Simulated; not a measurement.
System: FeO, space group R-3m (No. 166).

Input of the run:
```
crystal:
  lattice:
    - [1.5845266705, 0.9148268997, 2.4827937835]
    - [-1.5845266705, 0.9148268997, 2.4827937835]
    - [0.0, -1.8296537995, 2.4827937835]
  atoms:
    - { symbol: Fe, position: [0.0, 0.0, 0.0], spin: 3.9 }
    - { symbol: O, position: [0.5, 0.5, 0.5], spin: 0.17 }
basis:
  ecutwfc: 420
kpoints:
  mp_grid: { grid: [12, 12, 12] }
hamiltonian:
  xc: pbe
  hubbard: { sites: [{ species: Fe, l: d, u_eff: 5.3 }] }
scf:
  occupations: { method: gaussian, width: 0.02 }
output:
  eigenvalues: true
  populations: true
magnetization:
  spin_polarized: true
phonons:
  method: dfpt
  dielectric: true
  rigid_motions: translations
  eigenvectors: true
```

Command:
```bash
dft run input.yaml --threads 1 --pin off --max-ram 3072MiB --backend cpu --events-out ev --progress --plain --runs-dir out
```

Computed with an electronic-structure code: infrared-active and silent optical phonons at the zone centre of an insulator with atoms at rest in the given cell, intensity summed over the level, zero macroscopic field, imaginary frequencies are negative, field response on a mesh refined by the program; PAW. Level: PBE, collinear spin. Hubbard U_eff: Fe d 5.3 eV. The state reached is ferromagnetic.

- wave cutoff: 420 eV
- k mesh: 12×12×12
- occupations: Gaussian
- smearing width: 0.02 eV
- pressure: 0 GPa

Describe the result: the infrared spectrum of the zone-centre phonons.

The strongest infrared line is at 292.2 cm⁻¹, followed by 242.7 (49 % of it).

```
frequency (cm⁻¹)  degeneracy  infrared ((D/Å)²/amu)
           242.7           1                   10.1
           292.2           2                   20.6
```

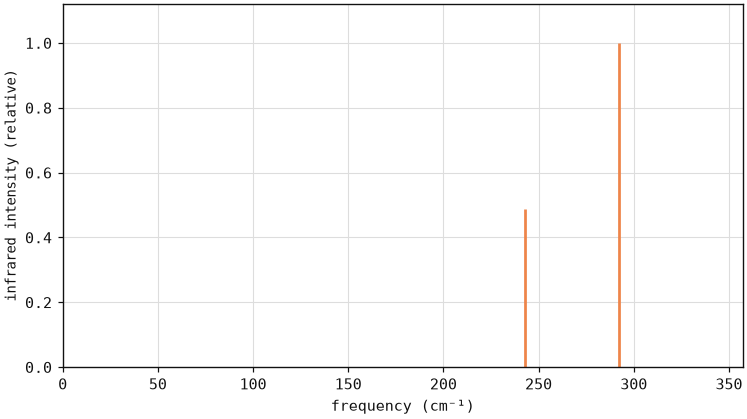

The spectrum is scaled to its strongest line. These are zero-field (TO) frequencies; inactive modes don't show.

Note: another magnetic order may lie lower; magnetic order settling ended; state may not be the lowest.

A run of the PBE+U phonon calculation behind this took 8.8 min on one thread of Arm Neoverse V2, with a peak memory of 1.4 GiB. The host was shared, and the program was a development build.
